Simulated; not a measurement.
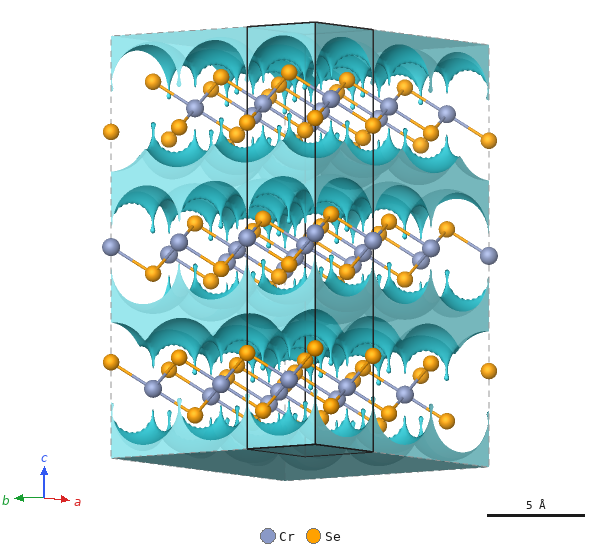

The teal surface encloses the points that the centre of a probe sphere of radius 0.25 Å can occupy in KCrSe2 in space group R-3m, computed on a grid of about 0.16 Å (3×3×1 cells shown, view from a free direction; pale faces close the region where the box cuts it).

The atoms' radii are Shannon crystal radii (six-coordinate where tabulated): Cr 0.76 Å, Se 1.84 Å. The K atoms were taken out first, so the holes are those of the remaining framework.

Origin of the cell: a calculation's input that goes back to an entry of the Crystallography Open Database (an earlier step may have relaxed or displaced it).

```yaml
crystal:
  lattice:
    - [3.80147, 0.00000, 0.00000]
    - [-1.90074, 3.29217, 0.00000]
    - [0.00000, 0.00000, 22.17660]
  atoms:
    - { symbol: K, position: [0.00000, 0.00000, 0.00000] }
    - { symbol: Cr, position: [0.66667, 0.33333, 0.83333] }
    - { symbol: Se, position: [0.00000, 0.00000, 0.77277] }
    - { symbol: Se, position: [0.33333, 0.66667, 0.89390] }
    - { symbol: K, position: [0.66667, 0.33333, 0.33333] }
    - { symbol: Cr, position: [0.33333, 0.66667, 0.16667] }
    - { symbol: Se, position: [0.66667, 0.33333, 0.10610] }
    - { symbol: Se, position: [0.00000, 0.00000, 0.22723] }
    - { symbol: K, position: [0.33333, 0.66667, 0.66667] }
    - { symbol: Cr, position: [0.00000, 0.00000, 0.50000] }
    - { symbol: Se, position: [0.33333, 0.66667, 0.43944] }
    - { symbol: Se, position: [0.66667, 0.33333, 0.56056] }
```

**Is the space open to the probe made of pockets or channels?**

Where they connect, they form a two-dimensional network in layers parallel to (001).

**What share of the cell can the probe's centre reach?**

About 24 % of the volume (67 Å³ of 277.5 Å³).

**Give the largest included and the largest free sphere.**

The largest sphere that fits anywhere has a diameter of 2.76 Å; the largest that can travel through the crystal, about 1.9 Å.

**How does the connectivity change as the probe shrinks?**

Below a radius of about 0.95 Å the space forms a two-dimensional network in layers parallel to (001). Below a radius of about 0.13 Å the space forms a three-dimensional network. These are grid estimates, good to about 0.05 Å.

The calculation behind this (4 atoms in its input) lasted 2 s of wall time on one thread (processor not recorded). The program was a development build.
